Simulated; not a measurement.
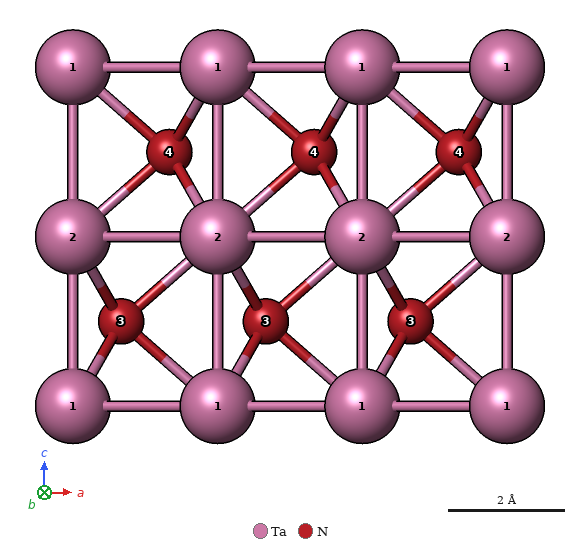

Crystalline TaN (set up in P6_3/mmc), before the relaxation. A ball-and-stick model of the cell of the calculation, repeated 3 × 1 × 1 with one cell outlined, seen along the b axis.

Case: relaxed at 18 GPa.

Method: DFT PBE, scalar-relativistic, plane waves, PAW.

Input file:
```yaml
crystal:
  lattice:
    - [2.8979928753, 0.0, 0.0]
    - [-1.4489964376, 2.50973545, 0.0]
    - [0.0, 0.0, 5.8749407349]
  atoms:
    - { symbol: Ta, position: [0.0, 0.0, 0.0] }
    - { symbol: Ta, position: [0.0, 0.0, 0.5] }
    - { symbol: "N", position: [0.3333333333, 0.6666666667, 0.25] }
    - { symbol: "N", position: [0.6666666667, 0.3333333333, 0.75] }
basis:
  ecutwfc: 420
kpoints:
  mp_grid: { grid: [18, 18, 8] }
hamiltonian:
  xc: pbe
scf:
  occupations: { method: fermi_dirac, width: 0.15 }
output:
  forces: true
  stress: true
  eigenvalues: true
  write_density: true
  write_potential: true
  elf: true
  volumetric_format: npy
relax:
  adjacent_minimum: "off"
  f_tol: 0.001
  max_steps: 60
  cell: { stress_tol: 0.02, p_target: 18.0 }
```

Launched with:
```bash
dft run input.yaml --threads 1 --pin off --max-ram 3072MiB --backend cpu --events-out ev --progress --plain --runs-dir out
```

### What does the optimiser find from here?

After 4 accepted moves (7 points after the start) the energy has risen by 23.7 meV per atom. With the target pressure of 18 GPa, the enthalpy E + pV changes by −10.8 meV per atom. All forces vanish by symmetry, so only the cell relaxes. The pressure goes from 7.00 to 18.00 GPa. The line search rejected the trial step at point 1 of the run, counted from 0. The SCF was repeated twice at an unchanged geometry on a basis and grid sized afresh for the cell, which shifted the energy by 0.8 meV per atom at most. No atom moves by more than 0.005 Å relative to the cell. Cell: a = b 2.898 → 2.868 Å (−1.0 %), c 5.875 → 5.828 Å (−0.8 %). Volume −2.9 %. Some distances before and after: Ta1–Ta1 2.898 → 2.868 Å, Ta1–Ta2 2.937 → 2.914 Å, Ta1–N3 2.226 → 2.205 Å. The space group stays P6_3/mmc (No. 194). Cost: 89 s on 1 thread of Intel(R) Xeon(R) Platinum 8259CL CPU @ 2.50GHz (Skylake/Cascade Lake), on a shared host, peak memory 0.48 GiB.

The end point in the same view:

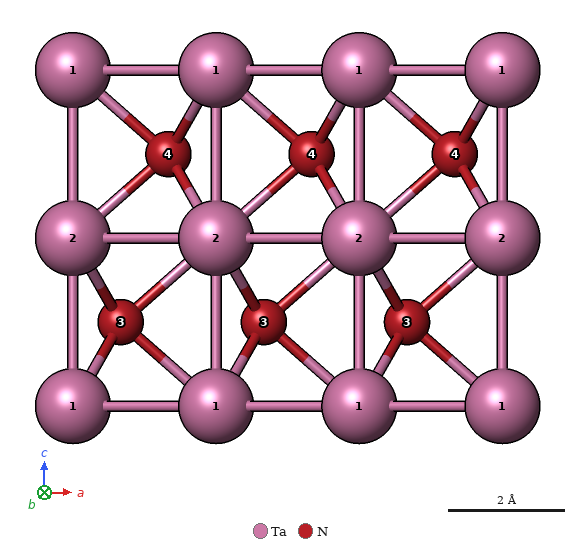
